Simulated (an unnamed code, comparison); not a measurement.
System: WSi₂ (tetragonal MoSi2-type), space group I4/mmm (No. 139).

Computed with the unnamed code: density functional and related methods for the ideal system with static nuclei, beside a published experiment.

The measurement: powder X-ray diffraction; Czochralski-grown material.

Settings: LDA: 420 eV, k mesh 18×18×18, own relaxed cell; PBE: 420 eV, k mesh 18×18×18, own relaxed cell; PBE+D3(BJ): 420 eV, k mesh 18×18×18, own relaxed cell; PBEsol: 420 eV, k mesh 18×18×18, own relaxed cell; r2SCAN: 500 eV, k mesh 18×18×18, own relaxed cell.

What does the calculation give for the lattice constant c (I4/mmm, standard setting) by several levels of theory beside the measured value? The cases: LDA; PBE; PBE+D3(BJ); PBEsol; r2SCAN.

The measured value is 7.83128 Å. Nearest: PBEsol. From nearest to farthest: PBEsol 7.821 (−0.1 %); r2SCAN 7.807 (−0.3 %); PBE+D3(BJ) 7.798 (−0.4 %); PBE 7.874 (+0.5 %); LDA 7.772 (−0.8 %) (values in Å). The measurement lies within the span of the levels: LDA falls short and PBE overshoots, the usual pattern of over- and underbinding.

| source | lattice constant (Å) |
| --- | --- |
| LDA | 7.772 |
| PBE | 7.874 |
| PBE+D3(BJ) | 7.798 |
| PBEsol | 7.821 |
| r2SCAN | 7.807 |
| measured | 7.831 |

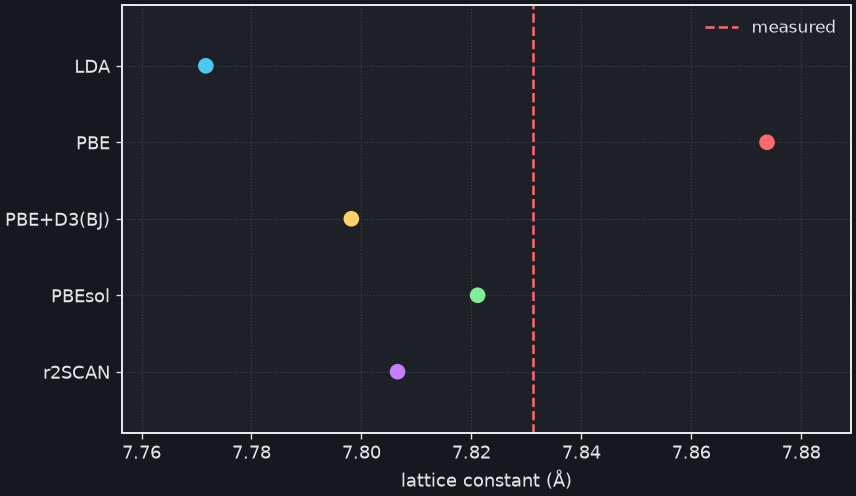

Note: about the measurement and the calculation: same quantity of the same phase; measured presumably at room temperature, computed with static nuclei; runs made as convergence tests (coarser mesh, lower cutoff, thinner slab) are left out here.

Notes kept with the whole set of runs made for this paper; some concern runs or levels that aren't shown here:
- Warning in the output of PBE, cutoff lowered to 240 eV probe on 8×8×8, PBE, cutoff lowered to 240 eV relax on 18×18×18, PBE, cutoff lowered to 240 eV tightm on 18×18×18: Warning: basis.ecutwfc = 240 eV is below the records' recommended 420 eV, and the density's cutoff is lower with it unless basis.ecutrho_ratio is high enough to keep the records' density cutoff: compare with a run at a higher cutoff
- Cells, moduli and phonons were computed without spin-orbit coupling.
- The levels marked 'coarse k mesh' or 'cutoff lowered' are unconverged on purpose, to show what the saving costs.
- The runs used are flagged as follows: the cutoff lies below the one recommended for the datasets (PBE, cutoff lowered to 240 eV probe on 8×8×8, PBE, cutoff lowered to 240 eV relax on 18×18×18, PBE, cutoff lowered to 240 eV tightm on 18×18×18).
- The levels differ in their occupations: smearing of 0.15 eV for PBE, coarse k mesh, PBE, cutoff lowered to 240 eV, PBE, PBEsol, r2SCAN; smearing of 0.1 eV for LDA, PBE+D3(BJ).

Cost: 15 of the runs behind this (unnamed code; inputs of 3 atoms) took 1.2 s to 3.8 min of wall time each (median 92 s), on 1 to 2 threads of various Arm Neoverse and Intel Xeon processors. For example: PBE single point (2 runs), 1.2 to 2.1 s each on one thread; PBEsol single point, 2.9 s on one thread; PBEsol cell relaxation (2 runs), 84 to 92 s each on one thread; r2SCAN cell relaxation (2 runs), 92 to 93 s each on 2 threads; LDA cell relaxation, 1.7 min on one thread; PBE+D3(BJ) cell relaxation, 1.7 min on one thread. Launch command of the longest: `dft run input.yaml --threads 1 --pin off --max-ram 2560MiB --backend cpu --events-out ev --progress --plain --runs-dir out`. The times give a sense of scale, and aren't a controlled comparison. The hosts were shared, and the unnamed code was a development build.
